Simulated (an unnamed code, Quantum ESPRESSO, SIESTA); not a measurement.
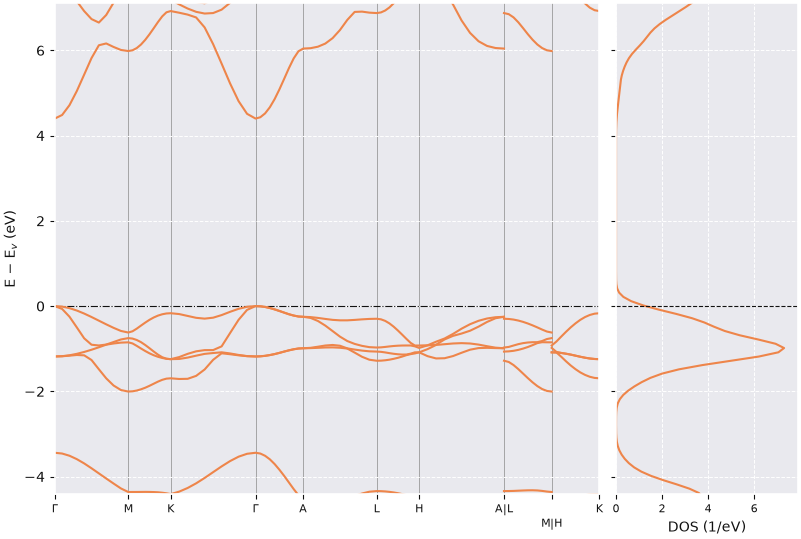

Band structure and density of states. Energies are counted from the top of the valence band. The DOS curve is built from the levels of the k mesh with Gaussians 0.55 eV wide, which also blur the band edges; ripples of that width can come from the mesh.

Question: Which of these calculations gave it?
A. SbAs, space group R-3m, 2 atoms in the primitive cell, volume scaled by a factor 0.96 (a = 3.971 Å, c = 10.691 Å (hexagonal axes)); BLYP
B. rocksalt LiH, space group Fm-3m (No. 225), 2 atoms in the primitive cell (cubic a = 4.074 Å); r2SCAN
C. Br, space group Cmce, 4 atoms in the primitive cell, cell strained along z (a = 4.09 Å, b = 4.09 Å, c = 9.05 Å, α = 90.00°, β = 90.00°, γ = 69.26°); PBEsol
D. CaH2O2, space group P-3m1, 5 atoms in the cell, relaxed with r2SCAN+rVV10 (a = 3.568 Å, c = 4.763 Å (hexagonal axes)); PBE

Answer: D. The bands leave a gap. The gap along this path is 4.40 eV and direct: both edges lie at Γ. Two bands meet at the valence-band top at Γ: it is doubly degenerate (spin aside). The direct gaps are 6.60 eV at M, 6.29 eV at A and 7.17 eV at L. A hexagonal (primitive) lattice: the path Γ–M–K–Γ–A–L–H–A|L–M|H–K runs through the special points of its Brillouin zone.

unnamed code; PBE, unnamed-code PAW set, no spin polarisation, no spin-orbit coupling, 12×12×6 k mesh, 420 eV cutoff, Fermi-Dirac smearing of 0.02 eV.

LDA, GGA and most meta-GGA functionals understate gaps. The cell is at 3 GPa in this functional.

Run times: PBE band structure in the unnamed code (5 atoms), 4.8 s on 4 threads. Each time covers all that its run computed. The hosts were shared with other jobs. The unnamed code was a development build.
